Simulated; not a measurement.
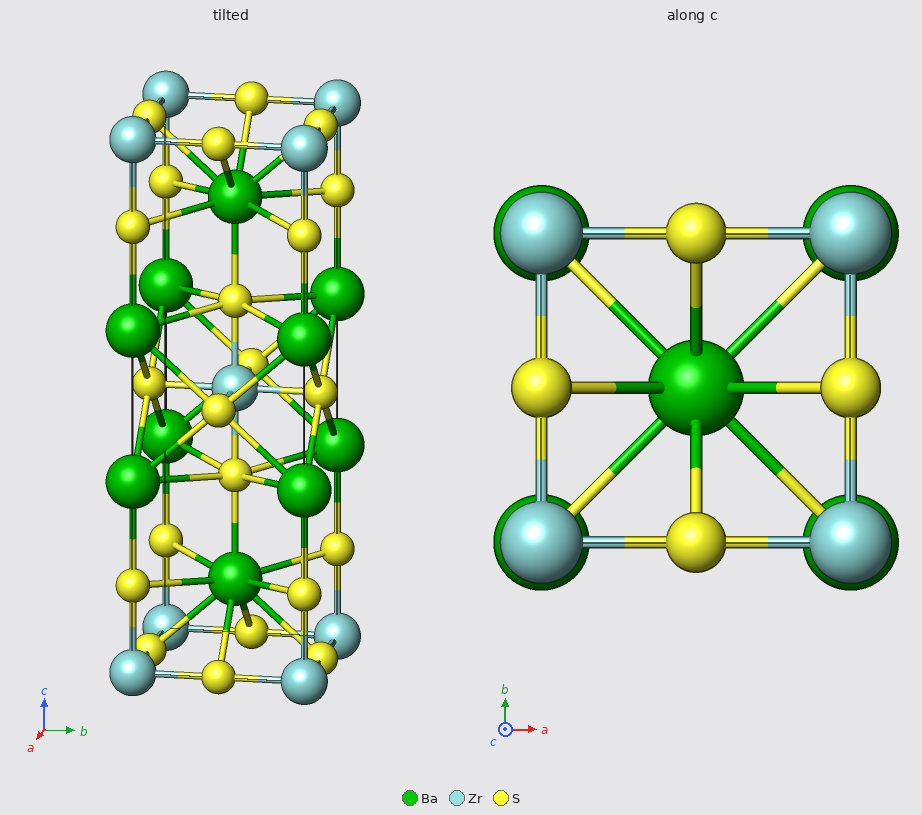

Shown here is a ball-and-stick view of the crystal, taken slightly off an axis and along the c axis. The lines enclose the conventional unit cell; boundary atoms appear with their images. Cell: a = 4.99 Å, b = 4.99 Å, c = 15.81 Å, α = 90.00°, β = 90.00°, γ = 90.00°.

The structure comes from a structure listed in the Materials Project. Earlier steps of the study may have refined or changed the cell and positions. It was the input of a calculation with the program.

Q: Summary of the structure:

A: Chemical formula Ba2ZrS4. Symmetry: I4/mmm (No. 139), body-centred tetragonal lattice. Type of structure: K₂NiF₄ type. It has 14 atoms to the cell (4 Ba, 2 Zr, 8 S). The coordination shell of Ba holds nine S at about 3.1 to 3.5 Å. Around each Zr lie six S in an octahedral arrangement at about 2.5 to 2.6 Å. S takes two kinds of site: 4c with four Ba and two Zr in a distorted octahedral arrangement (about 3.4 Å to Ba, 2.5 Å to Zr); 4e with five Ba and one Zr in a distorted octahedral arrangement (about 3.1 to 3.5 Å to Ba, 2.6 Å to Zr). With all bonds counted the structure is a three-dimensional framework. Leaving out the bonds to Ba, what remains is ZrS4 layers parallel to (001).

Electronic-structure method: DFT PBEsol, scalar-relativistic, plane waves, PAW. Parameters: a basis cut at 420 eV, k-points about 0.22 Å⁻¹ apart, Gaussian smearing of 0.02 eV, no spin polarisation.

Q: What is the electronic character?

A: A semiconductor at this level, with a gap of 0.54 eV, indirect.

Q: List the Bader charges.

A: Ba +1.47 e; Zr +2.05 e; S -1.28 to -1.21 e.

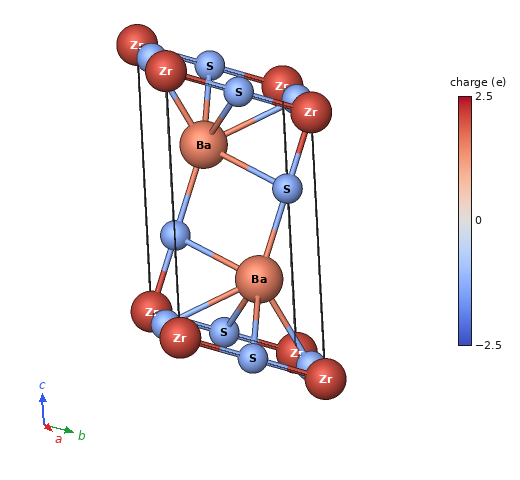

The atoms coloured by those charges. The run's cell of 7 atoms is drawn in a reduced setting, so axes and origin can differ from the first picture.

Q: Does the calculation find this structure at rest?

A: No. The largest force is 0.12 eV/Å, on S. The pressure is -2.5 GPa, so the cell would contract.

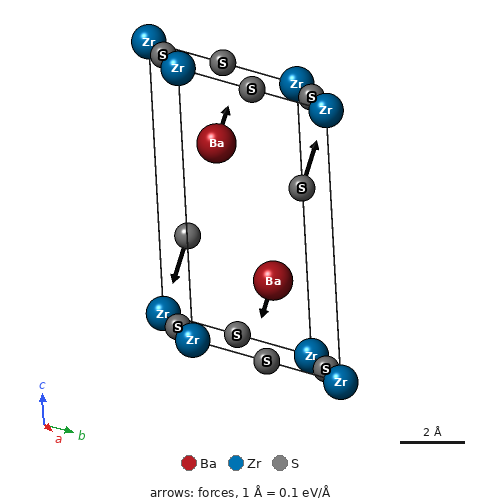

The forces as arrows. The run's cell of 7 atoms is drawn in a reduced setting, so axes and origin can differ from the first picture.

Cost: the PBEsol single point behind this (7 atoms in its input) took 84 s on 2 threads of Arm Neoverse V2, with a peak memory of 1.1 GiB. Launch command: `dft run input.yaml --threads 2 --pin off --max-ram 5120MiB --backend cpu --events-out ev --progress --plain --runs-dir out`. The host was shared with other jobs. The program was a development build.
